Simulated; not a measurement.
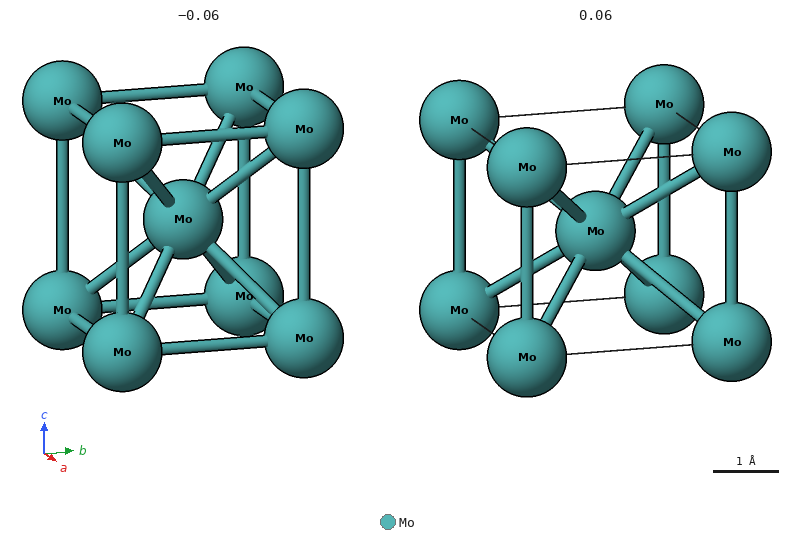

Crystalline Mo (set up in Im-3m), under biaxial strain in the a–b plane (c relaxed, atoms fixed by symmetry), with energies (extrapolated to zero smearing) counted from the relaxed crystal, which is the row at zero. The picture shows the first and the last member. A ball-and-stick model of the cell of the calculation, seen slightly off an axis.

Computed with an electronic-structure code: DFT PBEsol, scalar-relativistic, plane waves, PAW. Set-up: plane-wave cutoff 420 eV; k-point mesh 16 × 16 × 16; occupations gaussian; smearing width 0.1 eV; no spin polarisation; force threshold 0.008 eV/Å.

```tsv
strain	energy (meV/atom)	a (Å)	c (Å)
−0.06	203.65	2.942	3.312
−0.04	90.27	3.004	3.234
−0.02	?	?	?
0.0	0.00	3.129	3.129
0.02	20.08	3.192	3.088
0.04	75.99	3.255	3.048
0.06	161.83	3.317	3.004
```

Q: One row is withheld. What does the calculation give there?

A: A parabola through three neighbouring rows (−0.06, −0.04, 0.0) gives, with Lagrange weights, (−0.3333)(203.65) + (1.0000)(90.27) + (0.3333)(0.00) = 22.39 meV/atom. The calculation gives 22.65 meV/atom (a = 3.067 Å, c = 3.175 Å). The estimate is 0.26 meV/atom too low. From the first member to the last: Mo–Mo 2.942 → 3.317 Å, Mo–Mo 3.312 → 3.004 Å, Mo–Mo 2.659 → 2.785 Å.

The whole series:

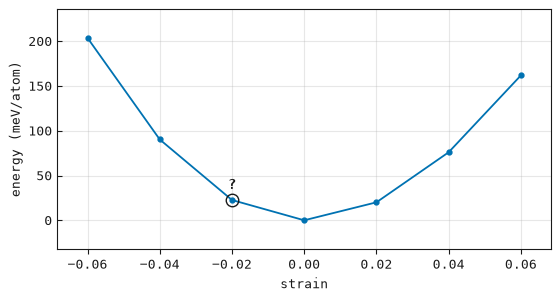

Wall-clock times with 2 atoms in the input, where recorded: PBEsol single point, 4.2 s; PBEsol cell relaxation (6 runs), 49 to 64 s each. They ran on one thread of Arm Neoverse V2. Launch command: `dft run input.yaml --threads 1 --pin off --max-ram 2560MiB --backend cpu --events-out ev --progress --plain --runs-dir out`. Each time covers all that its run computed. The hosts were shared, so the times are rough. The program was a development build.
